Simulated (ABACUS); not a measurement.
## Geometry relaxation, with input and output: ZnSe (part 2 of 2)

Continued. System: ZnSe (2 atoms in the cell). Method: Kohn-Sham DFT of a periodic cell, PBEsol, unnamed-code NC PBE, no spin polarisation (ABACUS 3.10.1); cutoff 1183.69 eV, 6×6×6 k-mesh, fermi-dirac of 0.05 eV. The structure derives from an entry of the Crystallography Open Database.

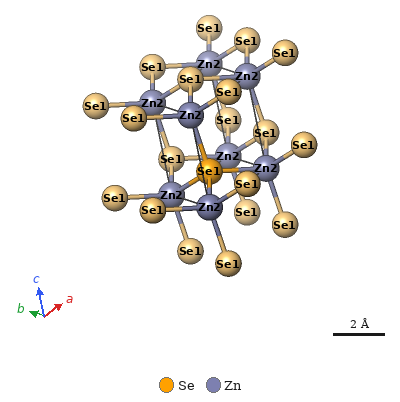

Fig. 1: The geometry at step 1 of the log (ball-and-stick view of the cell of the calculation, seen slightly off an axis; neighbours outside the cell are drawn fainter; atoms are numbered from 1 in the order of the input).

The program's output, continued
```
 charge density convergence is achieved
 final etot is -8975.4163883 eV
 EFERMI = 9.2458910338 eV

 STATE ENERGY(eV) AND OCCUPATIONS    NSPIN == 1
 1/4 kpoint (Cartesian) = 0.0000 0.0000 0.0000 (4111 pws)
       1       -116.616     0.00925926
       2       -70.7407     0.00925926
       3       -70.7407     0.00925926
       4       -70.7407     0.00925926
       5       -38.1705     0.00925926
       6       -38.1705     0.00925926
       7       -38.1705     0.00925926
       8       -38.1652     0.00925926
       9       -38.1652     0.00925926
      10       -4.85150     0.00925926
      11        2.03499     0.00925926
      12        2.03499     0.00925926
      13        2.03499     0.00925926
      14        2.43607     0.00925926
      15        2.43607     0.00925926
      16        8.59922     0.00925924
      17        8.59922     0.00925924
      18        8.59922     0.00925924
      19        9.83631    6.89013e-08
      20        14.3400    5.24666e-47
      21        14.3400    5.24666e-47
      22        14.3400    5.24666e-47

 2/4 kpoint (Cartesian) = 0.029624 0.029624 0.029624 (4101 pws)
       1       -116.616      0.0740741
       2       -70.7408      0.0740741
       3       -70.7407      0.0740741
       4       -70.7407      0.0740741
       5       -38.1705      0.0740741
       6       -38.1705      0.0740741
       7       -38.1705      0.0740741
       8       -38.1652      0.0740741
       9       -38.1652      0.0740741
      10       -4.66834      0.0740741
      11        2.04466      0.0740741
      12        2.06358      0.0740741
      13        2.06358      0.0740741
      14        2.43402      0.0740741
      15        2.43402      0.0740741
      16        6.63402      0.0740741
      17        8.33325      0.0740741
      18        8.33325      0.0740741
      19        11.1188    3.99782e-18
      20        14.4078    1.08199e-46
      21        14.7556    1.03010e-49
      22        14.7556    1.03010e-49

 3/4 kpoint (Cartesian) = 0.059249 0.059249 0.059249 (4128 pws)
       1       -116.616      0.0740741
       2       -70.7408      0.0740741
       3       -70.7407      0.0740741
       4       -70.7407      0.0740741
       5       -38.1705      0.0740741
       6       -38.1704      0.0740741
       7       -38.1704      0.0740741
       8       -38.1651      0.0740741
       9       -38.1651      0.0740741
      10       -4.25510      0.0740741
      11        2.11149      0.0740741
      12        2.11149      0.0740741
      13        2.18904      0.0740741
      14        2.44290      0.0740741
      15        2.44290      0.0740741
      16        4.42663      0.0740741
      17        7.88563      0.0740741
      18        7.88563      0.0740741
      19        11.2198    5.30206e-19
      20        15.0241    4.79285e-52
      21        15.0241    4.79285e-52
      22        16.1217    1.40201e-61

 4/4 kpoint (Cartesian) = 0.088873 0.088873 0.088873 (4140 pws)
       1       -116.616      0.0370370
       2       -70.7408      0.0370370
       3       -70.7407      0.0370370
       4       -70.7407      0.0370370
       5       -38.1705      0.0370370
       6       -38.1703      0.0370370
       7       -38.1703      0.0370370
       8       -38.1651      0.0370370
       9       -38.1651      0.0370370
      10       -4.01750      0.0370370
      11        2.12879      0.0370370
      12        2.12879      0.0370370
      13        2.45603      0.0370370
      14        2.45603      0.0370370
      15        2.60091      0.0370370
      16        3.17151      0.0370370
      17        7.68972      0.0370370
      18        7.68972      0.0370370
      19        11.0765    4.65951e-18
      20        14.9198    1.93086e-51
      21        14.9198    1.93086e-51
      22        17.0519    5.83689e-70

------------------------------------------------------------------------------------------
 TOTAL-FORCE (eV/Angstrom)
------------------------------------------------------------------------------------------
                       Se1         0.0000000000         0.0000000000         0.0000000000
                       Zn1         0.0000000000         0.0000000000         0.0000000000
------------------------------------------------------------------------------------------

----------------------------------------------------------------
 TOTAL-STRESS (KBAR)
----------------------------------------------------------------
         0.3126349589         0.0000000000         0.0000000000
         0.0000000000         0.3126349589        -0.0000000000
         0.0000000000        -0.0000000000         0.3126349589
----------------------------------------------------------------
 TOTAL-PRESSURE: 0.312635 KBAR

 --------------------------------------------
 !FINAL_ETOT_IS -8975.4163882743632712 eV
 --------------------------------------------
```

File opt.log
```
      Step          Energy          fmax
BFGS:    0    -8975.412254        0.191709
BFGS:    1    -8975.413674        0.156067
BFGS:    2    -8975.416388        0.004343
```

Standard output
```
ABACUS v3.10.1

               Atomic-orbital Based Ab-initio Computation at UStc

 dft_functional readin is: pbesol
 dft_functional in pseudopot file is: PBE
 Please make sure this is what you need
 dft_functional readin is: pbesol
 dft_functional in pseudopot file is: PBE
 Please make sure this is what you need

%%%%%%%%%%%%%%%%%%%%%%%%%%%%%%%%%%%%%%%%%%%%%%%%%%%%%%%%%%%%%%%%%%%%%%%%%%%%%%%%%%%%%%%%%%%%%%%%%%%%%%%%%
 Warning: the number of valence electrons in pseudopotential > 6 for Se: [Ar] 3d10 4s2 4p4
 Warning: the number of valence electrons in pseudopotential > 12 for Zn: [Ar] 3d10 4s2
 Pseudopotentials with additional electrons can yield (more) accurate outcomes, but may be less efficient.
 If you're confident that your chosen pseudopotential is appropriate, you can safely ignore this warning.
%%%%%%%%%%%%%%%%%%%%%%%%%%%%%%%%%%%%%%%%%%%%%%%%%%%%%%%%%%%%%%%%%%%%%%%%%%%%%%%%%%%%%%%%%%%%%%%%%%%%%%%%%

 UNIFORM GRID DIM        : 45 * 45 * 45
 UNIFORM GRID DIM(BIG)   : 45 * 45 * 45
 ---------------------------------------------------------
 Self-consistent calculations for electrons
 ---------------------------------------------------------
 SPIN    KPOINTS         PROCESSORS  THREADS
 1       16              4           4
 ---------------------------------------------------------
 Use plane wave basis
 ---------------------------------------------------------
 ELEMENT NATOM       XC
 Se      1
 Zn      1
 ---------------------------------------------------------
 Initial plane wave basis and FFT box
 ---------------------------------------------------------
 -------------------------------------------
 SELF-CONSISTENT :
 -------------------------------------------
 START CHARGE      : atomic
 ITER       ETOT/eV          EDIFF/eV         DRHO
 DA1     -8.97507063e+03   0.00000000e+00   7.7197e-02
 DA2     -8.97535175e+03  -2.81113800e-01   1.9824e-02
 DA3     -8.97541500e+03  -6.32523013e-02   5.3102e-04
 DA4     -8.97541633e+03  -1.32768750e-03   2.4300e-05
 DA5     -8.97541638e+03  -5.69548681e-05   1.5197e-06
 DA6     -8.97541639e+03  -5.17542533e-06   7.3368e-08
 DA7     -8.97541639e+03  -3.42373963e-07   6.9988e-09
----------------------------------------------------------------
 TOTAL-STRESS (KBAR)
----------------------------------------------------------------
         0.3126349589         0.0000000000         0.0000000000
         0.0000000000         0.3126349589        -0.0000000000
         0.0000000000        -0.0000000000         0.3126349589
----------------------------------------------------------------
 TOTAL-PRESSURE: 0.312635 KBAR
```

Trajectory as extended XYZ (Å, eV, eV/Å), 3 frames, from step=0 to step=2
```
2
Lattice="0.0000 2.8338 2.8338 2.8338 0.0000 2.8338 2.8338 2.8338 0.0000" Properties=species:S:1:pos:R:3:forces:R:3 step=0 energy=-8975.41225 pressure_GPa=-1.35
Se    1.4169    1.4169    1.4169    0.0000   0.0000   0.0000
Zn    0.0000    0.0000    0.0000    0.0000   0.0000   0.0000
2
Lattice="0.0000 2.8299 2.8299 2.8299 0.0000 2.8299 2.8299 2.8299 0.0000" Properties=species:S:1:pos:R:3:forces:R:3 step=1 energy=-8975.41367 pressure_GPa=-1.10
Se    1.4150    1.4150    1.4150    0.0000   0.0000   0.0000
Zn    0.0000    0.0000    0.0000    0.0000   0.0000   0.0000
2
Lattice="-0.0000 2.8130 2.8130 2.8130 -0.0000 2.8130 2.8130 2.8130 -0.0000" Properties=species:S:1:pos:R:3:forces:R:3 step=2 energy=-8975.41639 pressure_GPa=0.03
Se    1.4065    1.4065    1.4065    0.0000   0.0000   0.0000
Zn    0.0000    0.0000    0.0000    0.0000   0.0000   0.0000
```

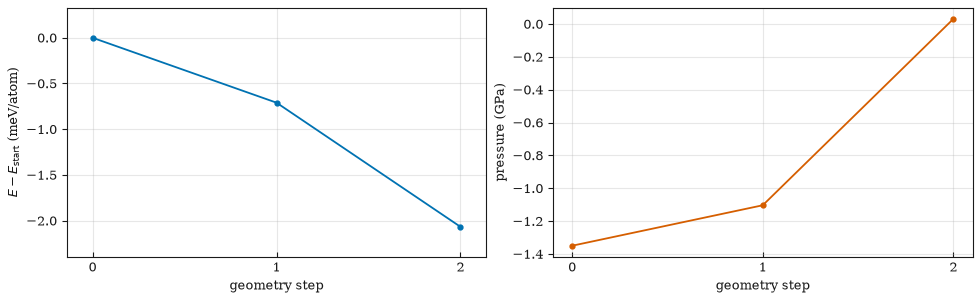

Fig. 2: Progress of the relaxation, step by step (steps are counted from 0).

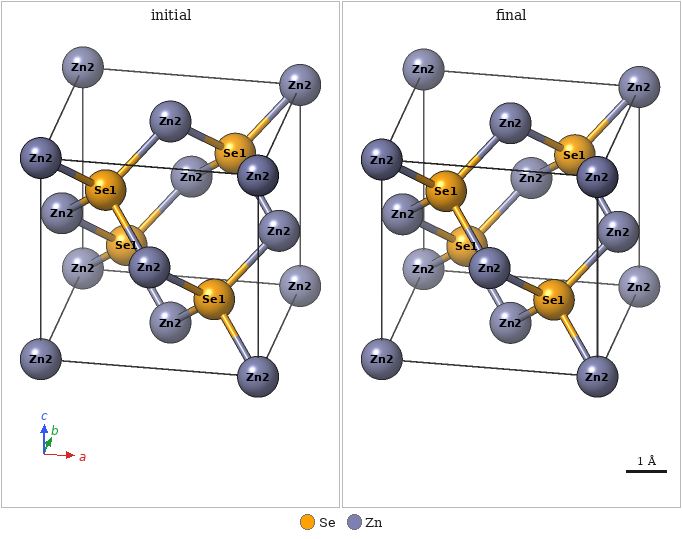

Fig. 3: Before (left) and after (right) the relaxation, at one scale (ball-and-stick view of the cell 4 times as large as that of the calculation, set on its symmetry axes, seen at an oblique angle). After 2 geometry steps the energy has fallen by 2.1 meV per atom. All forces vanish by symmetry, so only the cell relaxes. Pressure: −1.35 GPa at the start and 0.03 GPa at the end. The atoms keep their places relative to the cell (all moves are under 0.005 Å). Cell: a = b = c 5.668 → 5.626 Å (−0.7 %). Volume −2.2 %. Among the contacts that change: Se1–Zn2 2.454 → 2.436 Å. The space group stays F-43m (No. 216). (Atoms are counted from 1 in the order of the input.)

This output came from the following input.

The input
```python
"""Relaxation by an ASE optimiser with ABACUS as a small file-based calculator."""
import re
import subprocess
import spglib
from ase import Atoms
import numpy as np
from ase.calculators.calculator import Calculator, all_changes
from ase.filters import FrechetCellFilter
from ase.io import read
from ase.optimize import BFGS
from ase.stress import full_3x3_to_voigt_6_stress
from ase.units import Bohr, GPa

atoms = read("ZnSe.cif")
cell, frac, numbers = spglib.standardize_cell((atoms.cell[:], atoms.get_scaled_positions(), atoms.numbers), to_primitive=True, symprec=1e-4)
atoms = Atoms(numbers=numbers, cell=cell, scaled_positions=frac, pbc=True)  # the primitive cell
atoms = atoms[(-atoms.numbers).argsort(kind="stable")]  # ABACUS lists atoms element by element
pseudo = {'Se': 'Se.upf', 'Zn': 'Zn.upf'}
orbital = {}
magmoms = None
kmesh = [6, 6, 6]
params = {
    'suffix': 'ZnSe',
    'calculation': 'scf',
    'basis_type': 'pw',
    'pseudo_dir': './',
    'symmetry': 1,
    'dft_functional': 'pbesol',
    'ecutwfc': 87,
    'pseudo_rcut': 10,
    'nspin': 1,
    'nbands': 22,
    'ks_solver': 'dav',
    'smearing_method': 'fd',
    'smearing_sigma': 0.00367493,
    'scf_thr': 1e-08,
    'scf_nmax': 100,
    'mixing_type': 'broyden',
    'mixing_beta': 0.7,
    'cal_force': 1,
    'cal_stress': 1,
    'kpar': 4,
}


def write_input(atoms):
    symbols = atoms.get_chemical_symbols()
    elements = list(dict.fromkeys(symbols))
    lines = ["ATOMIC_SPECIES"] + [f"{e} {atoms.get_masses()[symbols.index(e)]:.4f} {pseudo[e]}" for e in elements]
    if orbital:
        lines += ["", "NUMERICAL_ORBITAL"] + [orbital[e] for e in elements]
    lines += ["", "LATTICE_CONSTANT", f"{1 / Bohr:.10f}", "", "LATTICE_VECTORS"]
    lines += [" ".join(f"{x:.10f}" for x in v) for v in atoms.cell]
    lines += ["", "ATOMIC_POSITIONS", "Direct"]
    for e in elements:
        lines += ["", e, "0.0", str(symbols.count(e))]
        for i, p in enumerate(atoms.get_scaled_positions(wrap=False)):
            if symbols[i] == e:
                mag = "" if magmoms is None else " mag " + " ".join(str(x) for x in (magmoms[i] if isinstance(magmoms[i], list) else [magmoms[i]]))
                lines.append(" ".join(f"{x:.10f}" for x in p) + " 1 1 1" + mag)
    open("STRU", "w").write("\n".join(lines) + "\n")
    open("KPT", "w").write("K_POINTS\n0\nGamma\n%d %d %d 0 0 0\n" % tuple(kmesh))
    open("INPUT", "w").write("INPUT_PARAMETERS\n" + "".join(f"{k:<20s}{v}\n" for k, v in params.items()))


class Abacus(Calculator):
    implemented_properties = ["energy", "free_energy", "forces", "stress"]

    def calculate(self, atoms=None, properties=("energy",), system_changes=all_changes):
        super().calculate(atoms, properties, system_changes)
        write_input(self.atoms)
        subprocess.run(['mpirun', '-np', '4', 'abacus'], check=True)
        log = open("OUT.ZnSe/running_scf.log").read()
        if "charge density convergence is achieved" not in log:
            raise RuntimeError("SCF not converged")
        rows = lambda title, n: np.array([l.split()[-3:] for l in log.split(title)[-1].split("\n")[2:2 + n]], float)
        energy = float(re.findall(r"FINAL_ETOT_IS (\S+)", log)[-1])
        stress = -rows("TOTAL-STRESS", 3) / 10 * GPa  # ABACUS prints kbar, compression positive
        self.results = dict(energy=energy, free_energy=energy, forces=rows("TOTAL-FORCE", len(self.atoms)), stress=full_3x3_to_voigt_6_stress(stress))


atoms.calc = Abacus()
opt = BFGS(FrechetCellFilter(atoms), logfile="opt.log", trajectory="relax.traj")
print("optimiser converged:", opt.run(fmax=0.02, steps=60))
```

File ZnSe.cif
```
data_ZnSe
_cell_length_a 5.66760000
_cell_length_b 5.66760000
_cell_length_c 5.66760000
_cell_angle_alpha 90.00000000
_cell_angle_beta 90.00000000
_cell_angle_gamma 90.00000000
_space_group_name_H-M_alt 'F-43m'
_space_group_name_Hall 'F -4 2 3'
_space_group_IT_number 216
loop_
_space_group_symop_operation_xyz
'x,y,z'
'y,-x,-z'
'-x,-y,z'
'-y,x,-z'
'x,-y,-z'
'y,x,z'
'-x,y,-z'
'-y,-x,z'
'z,x,y'
'-z,y,-x'
'z,-x,-y'
'-z,-y,x'
'-z,x,-y'
'z,y,x'
'-z,-x,y'
'z,-y,-x'
'y,z,x'
'-x,-z,y'
'-y,z,-x'
'x,-z,-y'
'-y,-z,x'
'x,z,y'
'y,-z,-x'
'-x,z,-y'
'x,y+1/2,z+1/2'
'y,-x+1/2,-z+1/2'
'-x,-y+1/2,z+1/2'
'-y,x+1/2,-z+1/2'
'x,-y+1/2,-z+1/2'
'y,x+1/2,z+1/2'
'-x,y+1/2,-z+1/2'
'-y,-x+1/2,z+1/2'
'z,x+1/2,y+1/2'
'-z,y+1/2,-x+1/2'
'z,-x+1/2,-y+1/2'
'-z,-y+1/2,x+1/2'
'-z,x+1/2,-y+1/2'
'z,y+1/2,x+1/2'
'-z,-x+1/2,y+1/2'
'z,-y+1/2,-x+1/2'
'y,z+1/2,x+1/2'
'-x,-z+1/2,y+1/2'
'-y,z+1/2,-x+1/2'
'x,-z+1/2,-y+1/2'
'-y,-z+1/2,x+1/2'
'x,z+1/2,y+1/2'
'y,-z+1/2,-x+1/2'
'-x,z+1/2,-y+1/2'
'x+1/2,y,z+1/2'
'y+1/2,-x,-z+1/2'
'-x+1/2,-y,z+1/2'
'-y+1/2,x,-z+1/2'
'x+1/2,-y,-z+1/2'
'y+1/2,x,z+1/2'
'-x+1/2,y,-z+1/2'
'-y+1/2,-x,z+1/2'
'z+1/2,x,y+1/2'
'-z+1/2,y,-x+1/2'
'z+1/2,-x,-y+1/2'
'-z+1/2,-y,x+1/2'
'-z+1/2,x,-y+1/2'
'z+1/2,y,x+1/2'
'-z+1/2,-x,y+1/2'
'z+1/2,-y,-x+1/2'
'y+1/2,z,x+1/2'
'-x+1/2,-z,y+1/2'
'-y+1/2,z,-x+1/2'
'x+1/2,-z,-y+1/2'
'-y+1/2,-z,x+1/2'
'x+1/2,z,y+1/2'
'y+1/2,-z,-x+1/2'
'-x+1/2,z,-y+1/2'
'x+1/2,y+1/2,z'
'y+1/2,-x+1/2,-z'
'-x+1/2,-y+1/2,z'
'-y+1/2,x+1/2,-z'
'x+1/2,-y+1/2,-z'
'y+1/2,x+1/2,z'
'-x+1/2,y+1/2,-z'
'-y+1/2,-x+1/2,z'
'z+1/2,x+1/2,y'
'-z+1/2,y+1/2,-x'
'z+1/2,-x+1/2,-y'
'-z+1/2,-y+1/2,x'
'-z+1/2,x+1/2,-y'
'z+1/2,y+1/2,x'
'-z+1/2,-x+1/2,y'
'z+1/2,-y+1/2,-x'
'y+1/2,z+1/2,x'
'-x+1/2,-z+1/2,y'
'-y+1/2,z+1/2,-x'
'x+1/2,-z+1/2,-y'
'-y+1/2,-z+1/2,x'
'x+1/2,z+1/2,y'
'y+1/2,-z+1/2,-x'
'-x+1/2,z+1/2,-y'
loop_
_atom_site_label
_atom_site_type_symbol
_atom_site_symmetry_multiplicity
_atom_site_Wyckoff_symbol
_atom_site_fract_x
_atom_site_fract_y
_atom_site_fract_z
_atom_site_occupancy
Se1 Se 4 c 0.2500000000 0.2500000000 0.2500000000 1
Zn1 Zn 4 a 0.0000000000 0.0000000000 0.0000000000 1
```

File INPUT
```
INPUT_PARAMETERS
suffix              ZnSe
calculation         scf
basis_type          pw
pseudo_dir          ./
symmetry            1
dft_functional      pbesol
ecutwfc             87
pseudo_rcut         10
nspin               1
nbands              22
ks_solver           dav
smearing_method     fd
smearing_sigma      0.00367493
scf_thr             1e-08
scf_nmax            100
mixing_type         broyden
mixing_beta         0.7
cal_force           1
cal_stress          1
kpar                4
```

File STRU
```
ATOMIC_SPECIES
Se 78.9710 Se.upf
Zn 65.3800 Zn.upf

LATTICE_CONSTANT
1.8897261258

LATTICE_VECTORS
-0.0000000000 2.8130045552 2.8130045552
2.8130045552 -0.0000000000 2.8130045552
2.8130045552 2.8130045552 -0.0000000000

ATOMIC_POSITIONS
Direct

Se
0.0
1
0.2500000000 0.2500000000 0.2500000000 1 1 1

Zn
0.0
1
0.0000000000 0.0000000000 -0.0000000000 1 1 1
```

File KPT
```
K_POINTS
0
Gamma
6 6 6 0 0 0
```

Command:
```bash
OMP_NUM_THREADS=1 python run_abacus.py > log
```

Key numbers

| quantity | value |
| --- | --- |
| outcome | converged |
| space group (tolerance 0.01 Å) | F-43m (216) |
| electrons treated | 36 |
| free energy | −8975.4164 eV |
| Fermi energy | 9.246 eV |
| gap on the k-point mesh | 1.24 eV |
| pressure | 0.03 GPa |
| final volume | 44.52 Å³ |
| largest force (length of the vector) at the end | under 0.001 eV/Å |
| final cell | a = 3.978 Å, b = 3.978 Å, c = 3.978 Å, α = 60.00°, β = 60.00°, γ = 60.00° |
| hardware | 4 threads of Intel Xeon (Granite Rapids), 16 GiB of memory available, shared host |
